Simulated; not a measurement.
System: AlNi, space group Cmmm (No. 65).

The given structure:
```
CELL_PARAMETERS angstrom
1.93869 -1.95319 0.00000
1.93869 1.95319 0.00000
0.00000 0.00000 3.09943
ATOMIC_POSITIONS crystal
Al 0.00000 0.00000 0.00000
Ni 0.50000 0.50000 0.50000
```

How it was computed, with an electronic-structure code: homogeneous strain of a crystal along one Voigt pattern with engineering shear, fractional coordinates fixed, by plane-wave density functional theory with PAW datasets, free energies less that of the undisturbed cell; scalar-relativistic. Level: r2SCAN, no spin polarisation.

wave cutoff 500 eV; k mesh 18×18×16; occupations Gaussian; smearing width 0.15 eV; k shift (0, 0, 0) (mesh steps); start as given; strain pattern (1, 0, 0, 0, 0, 0) (xx yy zz yz xz xy with engineering shear).

Describe the result: the energy change against strain. The strain takes the values −0.020, −0.015, −0.010, 0.000, 0.005, 0.015, 0.020.

The energy falls towards positive values, so the start isn't a stationary minimum along this path. The energy change is 10.18 meV/atom at strain −0.020 and −1.11 meV/atom at 0.020; the lowest computed point is at strain 0.015 (−1.63 meV/atom), in a single well. The slope of stress against strain at the start, which at zero pressure is the clamped-ion constant C11, is 310 GPa. The tensile stress at start is −3.75 GPa.

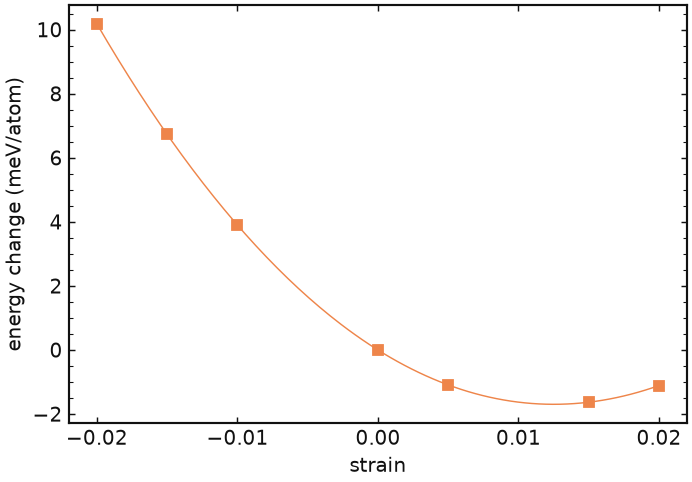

Keep in mind: no spin polarisation, a magnetic state may lie lower; reference crystal is not relaxed.

Timing: 7 of the runs behind this (r2SCAN single point; inputs of 2 atoms) needed 59 to 92 s of wall time each (median 83 s), on one thread of Intel Xeon at 2.5 GHz (Skylake/Cascade Lake). Launch command: `dft run input.yaml --threads 1 --pin off --max-ram 2560MiB --backend cpu --events-out ev --progress --plain --runs-dir out`. The hosts were shared, and the program was a development build.
